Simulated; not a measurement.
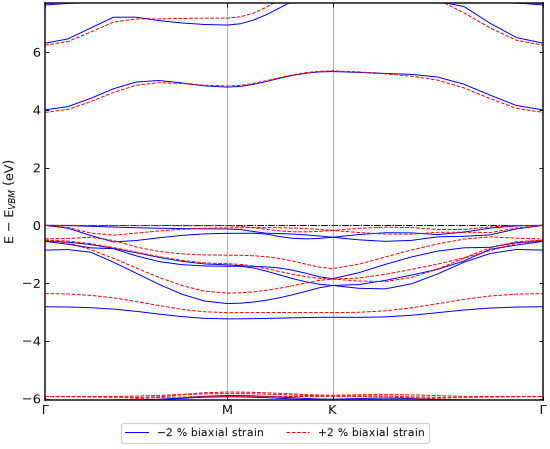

Band structures of CdCl$_{2}$ (slab), 3 atoms in the cell, in two conditions, on a common k axis. Each is counted from its own valence-band top. DFT PBE+D3(BJ), scalar-relativistic, plane waves, PAW, no spin polarisation.

**What does the change do to the gap?**

With −2 % biaxial strain the gap along the path is 4.00 eV, direct; with +2 % biaxial strain the gap along the path is 3.91 eV, direct. The change is −0.09 eV from the first to the second.

The top valence band spans 0.4 eV in the first set and 0.2 eV in the second.

Two timed runs behind this (PBE+D3(BJ) relaxation; inputs of 3 atoms) needed 51 s of wall time each, on one thread (processor not recorded). The program was a development build.
